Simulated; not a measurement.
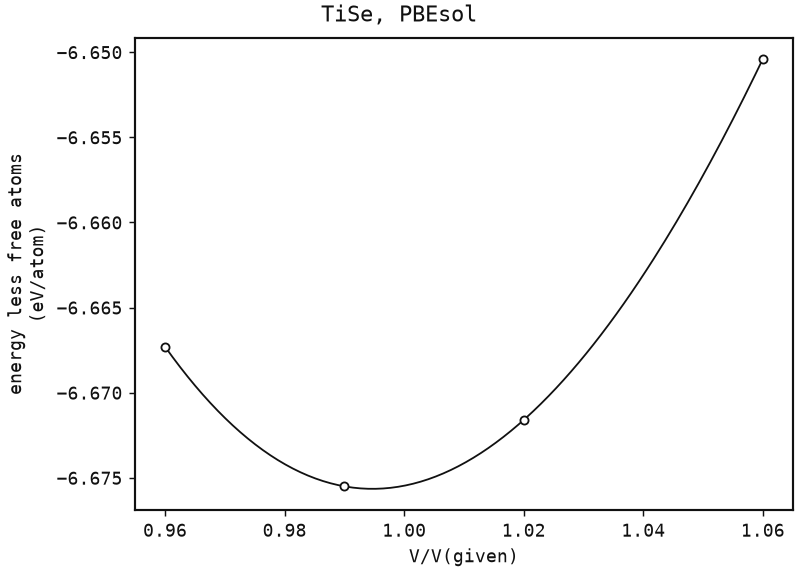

The picture above shows the energy less free atoms against V/V(given) for TiSe, space group P6_3/mmc (No. 194).

Starting cell:
```
CELL_PARAMETERS angstrom
3.55900 0.00000 0.00000
-1.77950 3.08220 0.00000
0.00000 0.00000 6.22000
ATOMIC_POSITIONS crystal
Ti 0.00000 0.00000 0.00000
Ti 0.00000 0.00000 0.50000
Se 0.33333 0.66667 0.25000
Se 0.66667 0.33333 0.75000
```

Method: periodic Kohn-Sham DFT of a crystal at fixed atoms, scaled to the stated factor times the given cell; pressure positive in compression, energy less spherical unpolarised free atoms. Level: PBEsol.

method all-electron LAPW; relativity scalar; k mesh 11×11×6; occupations Fermi–Dirac; smearing width 0.05 eV; basis error target 0.5 (meV/atom); nucleus Gaussian.

V(given) is 17.06 Å³/atom.

From this curve and the settings, what does the calculation give for the pressure at the same points?

The pressure falls from 4.7 GPa at V/V(given) 0.96 to −6.8 GPa at 1.06, and changes sign near 0.99.

| V/V(given) | pressure (GPa) |
| --- | --- |
| 0.96 | 4.7 |
| 0.99 | 0.6 |
| 1.02 | −3.0 |
| 1.06 | −6.8 |

Limits of the calculation: the atomic fractions, and in a volume scan the shape, are frozen while scaling, which makes layered, chain and framework solids too stiff.

Run times: 4 timed runs behind this (inputs of 4 atoms) took 81 to 95 s of wall time each, on one thread of Arm Neoverse V1. Launch command: `dft run input.yaml --threads 1 --pin off --max-ram 4096MiB --backend cpu --events-out ev --progress --plain --runs-dir out`. The hosts were shared with other jobs. The program was a development build.
